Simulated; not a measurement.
System SnP (space group Fm-3m, No. 225); source of the atomic positions: the geometry relaxed with the program, DFT PBE, scalar-relativistic, plane waves, PAW.

```
Sn P
1.0
     5.59129    0.00000    0.00000
     0.00000    5.59129    0.00000
     0.00000    0.00000    5.59129
Sn P
4 4
Direct
  0.50000 0.00000 0.00000
  0.50000 0.50000 0.50000
  0.00000 0.00000 0.50000
  0.00000 0.50000 0.00000
  0.00000 0.00000 0.00000
  0.00000 0.50000 0.50000
  0.50000 0.00000 0.50000
  0.50000 0.50000 0.00000
```

Describe the stacking along [111], with columns A (0, 0), B (1/3, 2/3), C (2/3, 1/3) of the hexagonal mesh spanned by (a − b)/2 and (b − c)/2.

P(A) – Sn(C) – P(B) – Sn(A) – P(C) – Sn(B) (six layers in 9.68 Å).

P layers alone: ABC, the cubic close-packed type.

Sn: three octahedral sites, counted in one hexagonal cell.

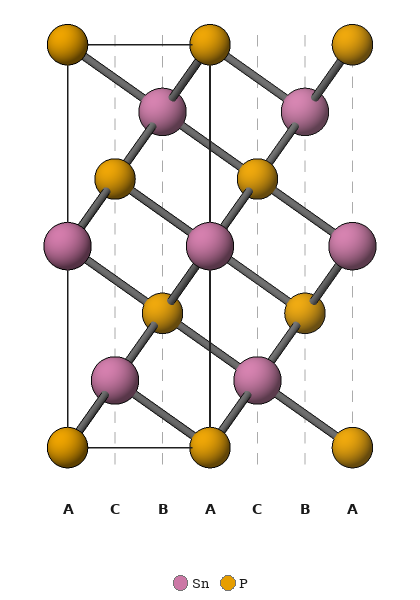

Projection along an edge of the hexagonal mesh, stacking direction [111] upwards. The dashed lines mark the three columns A (0, 0), B (1/3, 2/3) and C (2/3, 1/3). The box is the hexagonal cell of the face-centred cubic lattice. The sequence starts with the first layer at or above the cell's origin.

Timing: a run of the PBE cell relaxation behind this (2 atoms in its input) needed 19 s of wall time on one thread (processor not recorded). The program was a development build.
